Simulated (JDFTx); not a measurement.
Band-structure run, with input and output: TlBr

The run: band-structure run of TlBr (2 atoms in the cell). Method and program: Kohn-Sham DFT of a periodic cell, PBEsol, PseudoDojo-SR-PBEsol-0.4.1-standard, no spin polarisation (JDFTx 1.7.0 (patched build)).

The structure derives from an entry of the Crystallography Open Database.

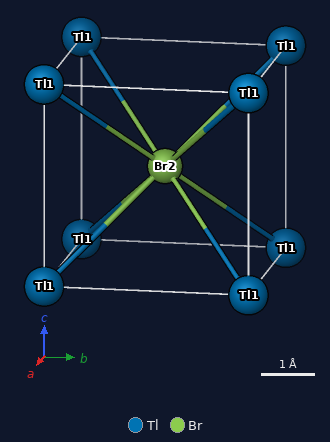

Fig. 1: The input geometry (ball-and-stick view of the cell of the calculation, seen slightly off an axis; atoms are numbered from 1 in the order of the input). An atom can appear more than once, as a periodic image. Near neighbours in the periodic cell (some may lie outside the picture): Tl has 8 Br at 3.45 Å; Br has 8 Tl at 3.45 Å.

### The input
```
include TlBr.lattice
coords-type Lattice
include TlBr.ionpos

ion-species pseudo/Tl.upf
ion-species pseudo/Br.upf
elec-cutoff 31 248
elec-ex-corr gga-PBEsol
elec-smearing Fermi 0.0018374661
elec-n-bands 16
electronic-minimize nIterations 30 energyDiffThreshold 1e-06
davidson-band-ratio 1.3
forces-output-coords Cartesian
include path.kpoints
symmetries none
fix-electron-density run.$VAR

dump-name bands.$VAR
dump End Ecomponents EigStats BandEigs Kpoints Forces
```

### File TlBr.lattice
```
lattice \
    7.5211099760     0.0000000000     0.0000000000 \
    0.0000000000     7.5211099760     0.0000000000 \
    0.0000000000     0.0000000000     7.5211099760
```

### File TlBr.ionpos
```
ion Tl     0.0000000000     0.0000000000     0.0000000000 1
ion Br     0.5000000000     0.5000000000     0.5000000000 1
```

### File path.kpoints
```
kpoint +0.0000000000 +0.0000000000 +0.0000000000 0.020000000000
kpoint +0.0000000000 +0.0833333333 +0.0000000000 0.020000000000
kpoint +0.0000000000 +0.1666666667 +0.0000000000 0.020000000000
kpoint +0.0000000000 +0.2500000000 +0.0000000000 0.020000000000
kpoint +0.0000000000 +0.3333333333 +0.0000000000 0.020000000000
kpoint +0.0000000000 +0.4166666667 +0.0000000000 0.020000000000
kpoint +0.0000000000 +0.5000000000 +0.0000000000 0.020000000000
kpoint +0.0833333333 +0.5000000000 +0.0000000000 0.020000000000
kpoint +0.1666666667 +0.5000000000 +0.0000000000 0.020000000000
kpoint +0.2500000000 +0.5000000000 +0.0000000000 0.020000000000
kpoint +0.3333333333 +0.5000000000 +0.0000000000 0.020000000000
kpoint +0.4166666667 +0.5000000000 +0.0000000000 0.020000000000
kpoint +0.5000000000 +0.5000000000 +0.0000000000 0.020000000000
kpoint +0.4444444444 +0.4444444444 +0.0000000000 0.020000000000
kpoint +0.3888888889 +0.3888888889 +0.0000000000 0.020000000000
kpoint +0.3333333333 +0.3333333333 +0.0000000000 0.020000000000
kpoint +0.2777777778 +0.2777777778 +0.0000000000 0.020000000000
kpoint +0.2222222222 +0.2222222222 +0.0000000000 0.020000000000
kpoint +0.1666666667 +0.1666666667 +0.0000000000 0.020000000000
kpoint +0.1111111111 +0.1111111111 +0.0000000000 0.020000000000
kpoint +0.0555555556 +0.0555555556 +0.0000000000 0.020000000000
kpoint +0.0000000000 +0.0000000000 +0.0000000000 0.020000000000
kpoint +0.0454545455 +0.0454545455 +0.0454545455 0.020000000000
kpoint +0.0909090909 +0.0909090909 +0.0909090909 0.020000000000
kpoint +0.1363636364 +0.1363636364 +0.1363636364 0.020000000000
kpoint +0.1818181818 +0.1818181818 +0.1818181818 0.020000000000
kpoint +0.2272727273 +0.2272727273 +0.2272727273 0.020000000000
kpoint +0.2727272727 +0.2727272727 +0.2727272727 0.020000000000
kpoint +0.3181818182 +0.3181818182 +0.3181818182 0.020000000000
kpoint +0.3636363636 +0.3636363636 +0.3636363636 0.020000000000
kpoint +0.4090909091 +0.4090909091 +0.4090909091 0.020000000000
kpoint +0.4545454545 +0.4545454545 +0.4545454545 0.020000000000
kpoint +0.5000000000 +0.5000000000 +0.5000000000 0.020000000000
kpoint +0.4500000000 +0.5000000000 +0.4500000000 0.020000000000
kpoint +0.4000000000 +0.5000000000 +0.4000000000 0.020000000000
kpoint +0.3500000000 +0.5000000000 +0.3500000000 0.020000000000
kpoint +0.3000000000 +0.5000000000 +0.3000000000 0.020000000000
kpoint +0.2500000000 +0.5000000000 +0.2500000000 0.020000000000
kpoint +0.2000000000 +0.5000000000 +0.2000000000 0.020000000000
kpoint +0.1500000000 +0.5000000000 +0.1500000000 0.020000000000
kpoint +0.1000000000 +0.5000000000 +0.1000000000 0.020000000000
kpoint +0.0500000000 +0.5000000000 +0.0500000000 0.020000000000
kpoint +0.0000000000 +0.5000000000 +0.0000000000 0.020000000000
kpoint +0.5000000000 +0.5000000000 +0.0000000000 0.020000000000
kpoint +0.5000000000 +0.5000000000 +0.0833333333 0.020000000000
kpoint +0.5000000000 +0.5000000000 +0.1666666667 0.020000000000
kpoint +0.5000000000 +0.5000000000 +0.2500000000 0.020000000000
kpoint +0.5000000000 +0.5000000000 +0.3333333333 0.020000000000
kpoint +0.5000000000 +0.5000000000 +0.4166666667 0.020000000000
kpoint +0.5000000000 +0.5000000000 +0.5000000000 0.020000000000
```

Hardware: 1 thread of Intel Xeon (Sapphire Rapids), 176 GiB of memory available, shared host.

Launched with:
```bash
jdftx -c 1 -i bands.in -o bands.out
```

### The program's output
```
*************** JDFTx 1.7.0 (patched build) ***************

Input parsed successfully to the following command list (including defaults):
[... the input with its defaults ...]

---------- Initializing the Grid ----------
R =
[      7.52111            0            0  ]
[            0      7.52111            0  ]
[            0            0      7.52111  ]
unit cell volume = 425.447
G =
[   0.835407          0          0  ]
[          0   0.835407          0  ]
[          0          0   0.835407  ]
Minimum fftbox size, Smin = [  56  56  56  ]
Chosen fftbox size, S = [  56  56  56  ]

---------- Initializing tighter grid for wavefunction operations ----------
R =
[      7.52111            0            0  ]
[            0      7.52111            0  ]
[            0            0      7.52111  ]
unit cell volume = 425.447
G =
[   0.835407          0          0  ]
[          0   0.835407          0  ]
[          0          0   0.835407  ]
Minimum fftbox size, Smin = [  40  40  40  ]
Chosen fftbox size, S = [  40  40  40  ]

---------- Exchange Correlation functional ----------
Initalized PBEsol GGA exchange.
Initalized PBEsol GGA correlation.

---------- Setting up pseudopotentials ----------
Width of ionic core gaussian charges (only for fluid interactions / plotting) set to 0

Reading pseudopotential file 'pseudo/Tl.upf':
  'Tl' pseudopotential, 'PBESOL' functional
  Generated using ONCVPSP code by D. R. Hamann
  13 valence electrons, 3 orbitals, 6 projectors, 1001 radial grid points, with lMax = 2
    5D    l: 2   occupation: 10.0   eigenvalue: -0.568842
    6S    l: 0   occupation:  2.0   eigenvalue: -0.352669
    6P    l: 1   occupation:  1.0   eigenvalue: -0.086772
  Core radius for overlap checks: 2.46 bohrs.

Reading pseudopotential file 'pseudo/Br.upf':
  'Br' pseudopotential, 'PBESOL' functional
  Generated using ONCVPSP code by D. R. Hamann
  7 valence electrons, 2 orbitals, 6 projectors, 1001 radial grid points, with lMax = 2
    4S    l: 0   occupation:  2.0   eigenvalue: -0.739906
    4P    l: 1   occupation:  5.0   eigenvalue: -0.288675
  Core radius for overlap checks: 1.88 bohrs.

Initialized 2 species with 2 total atoms.

Folded 50 k-points by 1x1x1 to 50 k-points.

---------- Setting up k-points, bands, fillings ----------
No reducable k-points.
Computing the number of bands and number of electrons
Calculating initial fillings.
nElectrons:  20.000000   nBands: 16   nStates: 50

----- Setting up reduced wavefunction bases (one per k-point) -----
average nbasis = 3506.680 , ideal nbasis = 3507.376

---------- Setting up ewald sum ----------
Optimum gaussian width for ewald sums = 2.673132 bohr.
Real space sum over 1331 unit cells with max indices [  5  5  5  ]
Reciprocal space sum over 2197 terms with max indices [  6  6  6  ]

---------- Allocating electronic variables ----------
Reading n from file 'run.n' ... done
Initializing wave functions:  linear combination of atomic orbitals
Note: number of bands (16) exceeds available atomic orbitals (13)

----------- Band structure minimization -------------
Minimization will be done independently for each quantum number.

---- Minimization of quantum number:     0  [ +0.0000000 +0.0000000 +0.0000000 ]  0.040000000 ----
BandDavidson: Iter:   0  Eband: +0.116434397096973
BandDavidson: Iter:   1  Eband: +0.090410050725480  dEband: -2.602435e-02
BandDavidson: Iter:   2  Eband: +0.084514435666163  dEband: -5.895615e-03
BandDavidson: Iter:   3  Eband: +0.084143386981310  dEband: -3.710487e-04
[... 706 lines of inner loops ...]
BandDavidson: Iter:   6  Eband: +0.081805158044473  dEband: -2.250479e-06
BandDavidson: Iter:   7  Eband: +0.081804402340052  dEband: -7.557044e-07
BandDavidson: Converged (dEband<1.000000e-06)
	FillingsUpdate:  mu: +0.222698021  nElectrons: 20.000000

Dumping 'bands.eigStats' ...
	eMin: -0.314756 at state 21 ( [ +0.000000 +0.000000 +0.000000 ] spin 0 )
	HOMO: +0.190691 at state 6 ( [ +0.000000 +0.500000 +0.000000 ] spin 0 )
	mu  : +0.222698
	LUMO: +0.254544 at state 42 ( [ +0.000000 +0.500000 +0.000000 ] spin 0 )
	eMax: +0.669716 at state 42 ( [ +0.000000 +0.500000 +0.000000 ] spin 0 )
	HOMO-LUMO gap: +0.063853
	Optical gap  : +0.063853 at state 42 ( [ +0.000000 +0.500000 +0.000000 ] spin 0 )
Done!
```

### Results in brief

| quantity | value |
| --- | --- |
| outcome | converged |
| space group (tolerance 0.01 Å) | Pm-3m (221) |
| electrons treated | 20 |
| gap on the band path | 1.74 eV |
| wall time | 27 s |
| peak memory | 0.11 GiB |

### Remarks

Spin–orbit coupling is left out, which matters for Tl.
